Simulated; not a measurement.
**YP: single-point calculation**

System: YP (Fm-3m, 2 atoms in the cell).
Method: DFT PBE, scalar-relativistic, plane waves, PAW, no spin polarisation.

The structure derives from an entry of the Crystallography Open Database. It belongs to a series of runs on one base structure; here: strain -0.050 along x and y, -0.050 along z, atoms carried along.

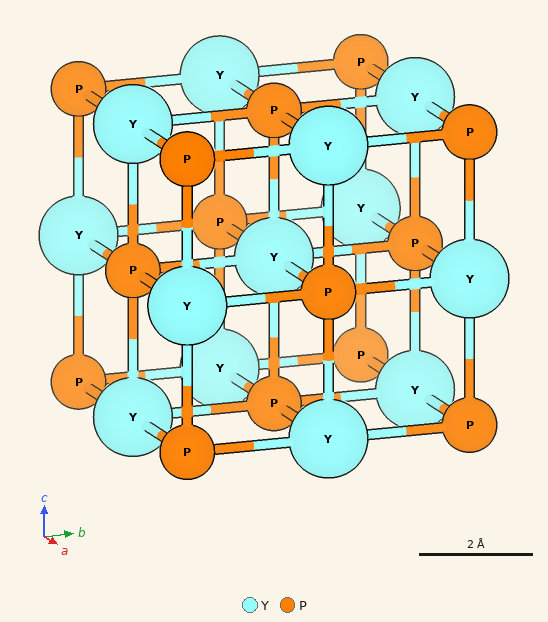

The structure as given in the input (ball-and-stick view of the cell 4 times as large as that of the calculation, set on its symmetry axes, seen slightly off an axis). Near neighbours in the crystal (not all of them lie inside the picture): Y has 6 P at 2.69 Å; P has 6 Y at 2.69 Å.

**The input**
```yaml
crystal:
  lattice:
    - [0.0, 2.68945, 2.68945]
    - [2.68945, 0.0, 2.68945]
    - [2.68945, 2.68945, 0.0]
  atoms:
    - { symbol: "Y", position: [0.5, 0.5, 0.5] }
    - { symbol: P, position: [0.0, 0.0, 0.0] }
basis:
  ecutwfc: 420
kpoints:
  mp_grid: { grid: [14, 14, 14] }
hamiltonian:
  xc: pbe
scf:
  occupations: { method: gaussian, width: 0.15 }
output:
  forces: true
  stress: true
  eigenvalues: true
```

Machine: 1 thread of an x86-64 CPU, shared host.

Launch command:
```bash
dft run input.yaml --threads 1 --pin off --max-ram 1228MiB --backend cpu --events-out ev --progress --plain --runs-dir out
```

**Log**
```
Engine: dft, x86_64-unknown-linux-gnu
Pseudopotentials: kind: paw
Pseudopotential: Y, paw, valence charge 11, recommended cutoff 420 eV (normal), Y.paw
Pseudopotential: P, paw, valence charge 5, recommended cutoff 420 eV (normal), P.paw
Functional definition: PBE
  parameter kappa = 0.804
  parameter beta = 0.06672455060314922
  exchange = pbe_x(kappa = kappa, mu = beta*pi^2/3)
  correlation = pbe_c(beta = beta)
Crystal: 2 atoms, lattice volume = 38.906 Å³
Basis set: ecut = 420 eV, 749 PW (Γ), exchange–correlation on 54×54×54 points (8 copies of the dense FFT grid, shifted against one another)
Bands: 12, of which v1, the nominal top of the filled ones, is band 8 counted from 1 (7 counted from 0)
Symmetry: 48 space group operations
Space group: Fm-3m (ITA 225), of the structure as read, at distance tolerance 3.4e-5 Å
k-points: 104 of 2744
Non-local potential: Y, projectors of the file, l = 0: 3, l = 1: 2, l = 2: 2, l = 3: 1
Non-local potential: P, projectors of the file, l = 0: 2, l = 1: 2, l = 2: 2
PAW form: soft (Blöchl's): semilocal exchange-correlation on the pseudo side does not see the compensation charge
PAW one-centre angular grid: Y, 590 points (default); XC on 64 Gauss nodes
PAW one-centre angular grid: P, 110 points (default); XC on 64 Gauss nodes
Initial density: superposition of atomic densities (neutral atoms: chi_scale 0, normalization atom), corrected by the library's trained network
Initial wavefunctions: pseudopotential atomic-orbital guess
Functional: x = pbe(κ = 0.804, μ = 0.2195149727645171), c = pbe(β = 0.06672455060314922)
SCF iter   1: F=—  HF=-4607.352322 eV  |F-HF|=—  |Δ(HF+E_count)|=         —  Δρ=7.88e-4  dr2=1.37e-4  ethr=1.77e-3  ⟨swp⟩=5.6  Hψ=7472  notcnv=0
preconditioner: auto → Kerker (q_TF=auto, 2.353 Å⁻¹)  [metal: Δε(μ)=0.046 eV  Ē_g=15.632 eV  σ=0.150 eV  W_gap=0.17  n_scr=14 (ndim 8)  ℏωp=22.3 eV  f_vac=0.000  D(μ)=0.26/eV (n_scr^D=0)]
SCF iter   2: F=—  HF=-4607.351296 eV  |F-HF|=—  |Δ(HF+E_count)|=   1.03e-3  Δρ=4.04e-4  dr2=3.88e-5  ethr=8.59e-7  ⟨swp⟩=2.8  Hψ=3057  notcnv=0
SCF iter   3: F=—  HF=-4607.351316 eV  |F-HF|=—  |Δ(HF+E_count)|=   2.00e-5  Δρ=8.53e-5  dr2=1.76e-6  ethr=2.42e-7  ⟨swp⟩=2.0  Hψ=1675  notcnv=0
SCF iter   4: F=—  HF=-4607.351316 eV  |F-HF|=—  |Δ(HF+E_count)|=   2.34e-7  Δρ=4.03e-5  dr2=4.35e-7  ethr=1.10e-8  ⟨swp⟩=2.0  Hψ=1700  notcnv=0
iter 5 did not close the SCF: its close was put off for the readings that it lacked (scf_convergence_deferred on its scf_iter line)
SCF iter   5: F=-4607.351316 eV  HF=-4607.351316 eV  |F-HF|=8.91e-9  |Δ(HF+E_count)|=   1.07e-7  Δρ=1.01e-5  dr2=3.74e-8  ethr=2.72e-9  ⟨swp⟩=1.0  Hψ=1252  notcnv=0
SCF iter   6: F=-4607.351316 eV  HF=-4607.351316 eV  |F-HF|=3.80e-10  |Δ(HF+E_count)|=   1.35e-8  Δρ=1.21e-6  dr2=2.34e-10  ethr=2.34e-10  ⟨swp⟩=3.4  Hψ=5888  notcnv=0
SCF 1 converged in 6 iterations: F = -4607.351316 eV  dr2 = 2.34e-10
  greatest PAW one-centre occupation: 0.993 electrons in one spin orbital (limit 2), on the Y atom at site 0 (counted from 0), in its partial waves of l = 0
SCF converged after 6 iterations
Free energy (F): -4607.351316 eV
Harris-Foulkes:  -4607.351316 eV  (|F-HF|=3.80e-10)
Internal energy: -4607.348391 eV  (E = F + TS)
E sigma→0 (E₀):  -4607.349853 eV
Entropy (-TS):   -0.002925 eV (-1.463 meV/atom)
Fermi energy:    11.339693 eV
--- Per-component energies (eV) ---
  E_band       = -61.513234
  E_kinetic    = 383.871329
  E_local      = -567.085591  (includes V_loc(G=0)·N_el)
  E_nonlocal   = 84.761020
  E_hartree    = 181.839758
  E_xc         = -239.108906
  E_vxc        = -265.537734  (∫ρ·V_xc dr)
  E_paw        = -3395.176629  (= ΣΔE_a)
  E_vpaw       = -61.201619  (= ΣTr[D̂ρ^β])
  E_aug_tail   = 0.000005  (compensation charges beyond the density's cutoff)
  E_ewald      = -1056.449377
  E_smearing   = -0.002925  (= −TS)
  E_closure    = 0.000000  (closes the sum)
  Σ components = -4607.351316   (vs F -4607.351316, Δ=0.00e0)
--- Forces (eV/Å), atoms counted from 1 ---
  atom   1  Y      0.00000000    -0.00000000    -0.00000000
  atom   2  P     -0.00000000     0.00000000     0.00000000
  max |Σ_I F_I| component: 2.23e-29 eV/Å
--- Stress (GPa, compression-positive) ---
       18.292833      -0.000000      -0.000000
        0.000000      18.292833      -0.000000
        0.000000      -0.000000      18.292833
  P = ⅓ Tr σ = 18.2928 GPa (182.928 kbar)
--- Band table (eV; the first three rows and the last of 104) ---
  k-point 0: bands = ["-29.9478", "-9.9088", "-9.9088", "-9.9088", "0.5145", "12.0153", "12.0153", "12.0153", "12.8612", "12.8612", "12.8612", "13.7630"]
  k-point 1: bands = ["-29.9459", "-9.9361", "-9.9111", "-9.9111", "0.6005", "11.4178", "11.5825", "11.5825", "13.0209", "13.0209", "13.1818", "14.2513"]
  k-point 2: bands = ["-29.9404", "-10.0112", "-9.9173", "-9.9173", "0.8481", "10.4121", "10.8933", "10.8933", "13.3349", "13.3349", "13.5081", "15.2652"]
  k-point 103: bands = ["-29.8957", "-10.2177", "-10.1633", "-10.0909", "2.1061", "8.9515", "9.0047", "9.1485", "13.9831", "15.2780", "16.1535", "17.3154"]
```

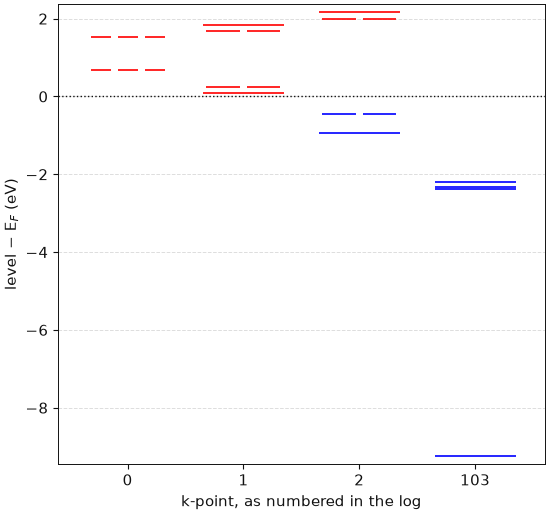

Kohn–Sham levels near the Fermi level (dotted) at the few k-points that the log prints; levels within 0.02 eV of each other stand side by side. The system is metallic on the full mesh.

**Summary**

- outcome: converged
- space group (tolerance 0.01 Å): Fm-3m (225)
- electrons treated: 16
- free energy: −4607.3513 eV
- Fermi energy: 11.340 eV
- gap on the k-point mesh: none (metallic)
- pressure: 18.29 GPa
- largest force (length of the vector): under 0.001 eV/Å
- wall time: 2.2 s
- peak memory: 0.42 GiB

The cell is under a pressure of 18.3 GPa at this level, so it is not at its equilibrium volume.
